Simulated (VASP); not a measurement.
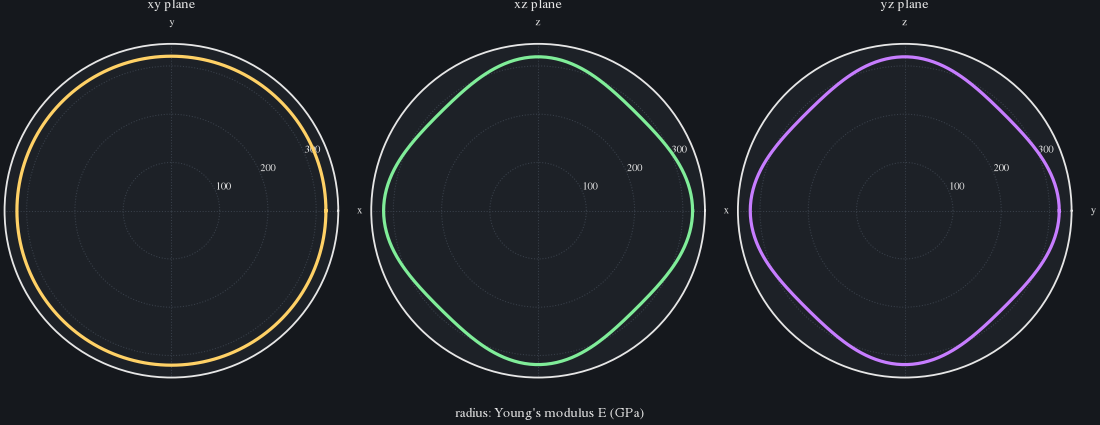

The figure shows the Young's modulus as a function of direction in the xy, xz and yz planes.

How it was computed, with VASP 6.6.1: plane-wave DFT, no spin polarisation; elastic constants in Voigt order on the axes of the given cell. Level: PBE.

> For which of these solids was it computed?
A. BN, F-43m (No. 216), 6.0 Å³/atom
B. CaO, Fm-3m (No. 225), 14.2 Å³/atom
C. AlN, P6_3mc (No. 186), 10.6 Å³/atom

C, AlN: E along x, y, z: 320, 320, 319 GPa. The others give: BN, E along x, y, z: 719, 719, 719 GPa; CaO, E along x, y, z: 178, 178, 178 GPa.

Run times: 3 timed runs behind this took 8.5 to 16 min of wall time each, on 1 to 4 MPI ranks of Intel Xeon Platinum 8259CL (Skylake/Cascade Lake) or Intel Xeon Platinum 8559C (Emerald Rapids). Shared hosts.
